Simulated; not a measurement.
System: Si15PbC16 (cell with a defect).

```cif
data_structure
_symmetry_space_group_name_H-M 'P 1'
_symmetry_Int_Tables_number 1
_cell_length_a 7.5859
_cell_length_b 7.5859
_cell_length_c 7.5859
_cell_angle_alpha 109.471
_cell_angle_beta 109.471
_cell_angle_gamma 109.471
_cell_volume 336.05
loop_
_atom_site_label
_atom_site_type_symbol
_atom_site_fract_x
_atom_site_fract_y
_atom_site_fract_z
_atom_site_occupancy
Pb1 Pb 0.24994 0.49946 0.00010 1
Si1 Si 0.24997 0.75507 0.74769 1
Si2 Si 0.24995 0.99946 0.50011 1
Si3 Si 0.50557 0.24704 0.00011 1
Si4 Si 0.24996 0.24705 0.25572 1
Si5 Si 0.50558 0.49946 0.74769 1
Si6 Si 0.50239 0.75189 0.50814 1
Si7 Si 0.74996 0.99947 0.00011 1
Si8 Si 0.50239 0.00749 0.25253 1
Si9 Si 0.74192 0.24385 0.74449 1
Si10 Si 0.74996 0.49946 0.50011 1
Si11 Si 0.99754 0.75508 0.00011 1
Si12 Si 0.75799 0.75188 0.25252 1
Si13 Si 0.99434 0.99143 0.74448 1
Si14 Si 0.99435 0.24385 0.49207 1
Si15 Si 0.99753 0.49947 0.25572 1
C1 C 0.53421 0.49946 0.00011 1
C2 C 0.50179 0.75128 0.75521 1
C3 C 0.49486 0.99619 0.49683 1
C4 C 0.75324 0.24765 0.00011 1
C5 C 0.50178 0.25456 0.25192 1
C6 C 0.75325 0.49946 0.74829 1
C7 C 0.74668 0.74436 0.49682 1
C8 C 0.99813 0.00274 0.00010 1
C9 C 0.74669 0.99619 0.24501 1
C10 C 0.96569 0.21520 0.71583 1
C11 C 0.99814 0.49946 0.50339 1
C12 C 0.24997 0.78373 0.00011 1
C13 C 0.00505 0.75128 0.25193 1
C14 C 0.24996 0.00274 0.74829 1
C15 C 0.24996 0.24764 0.50339 1
C16 C 0.24996 0.49947 0.28437 1
```

All numbers below come from DFT PBE, scalar-relativistic, plane waves, PAW.

**Predict the valence pseudo-density and electron localisation function between the atoms.**

Si–C (1.85 Å): ρ at the midpoint is about 0.94 e/Å³; the ELF peaks at about 0.95 between the atoms; a shared electron pair.
Pb–C (2.16 Å): the density is about 0.74 e/Å³ at the midpoint; the ELF peaks at about 0.75 in the valence shell of C, 0.7 Å from its nucleus, and is about 0.35 at the midpoint.
Si–C (1.87 Å): ρ is about 0.91 e/Å³ halfway; the ELF peaks at about 0.95 between the atoms: a covalent bond.

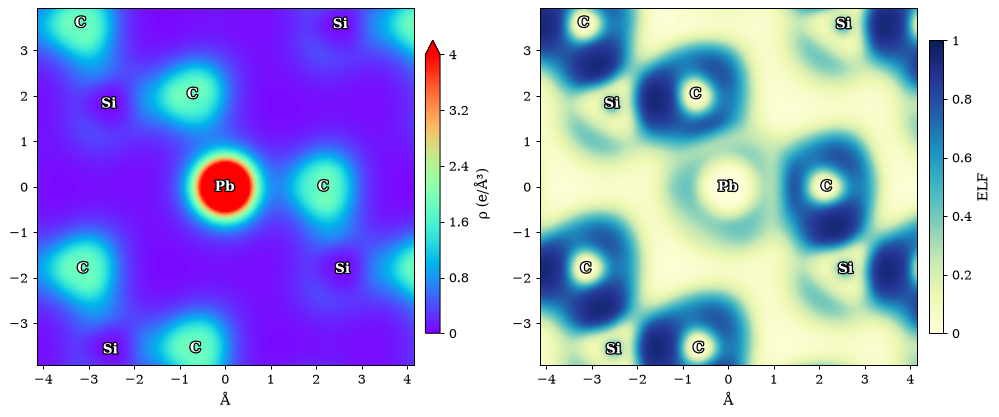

Computed valence pseudo-density and electron localisation function on the (100) plane of the calculation cell, in this order. 

In a PAW calculation such maps are meaningful between the atoms, not at the nuclei.

Cost: the PBE relaxation behind this (32 atoms in its input) needed 38 s of wall time on 4 threads of Arm Neoverse V1, with a peak memory of 0.96 GiB. Command: `dft run input.yaml --threads 4 --pin off --max-ram 10240MiB --backend cpu --events-out ev --progress --plain --runs-dir out`. The host was shared, so the time is rough. The program was a development build.
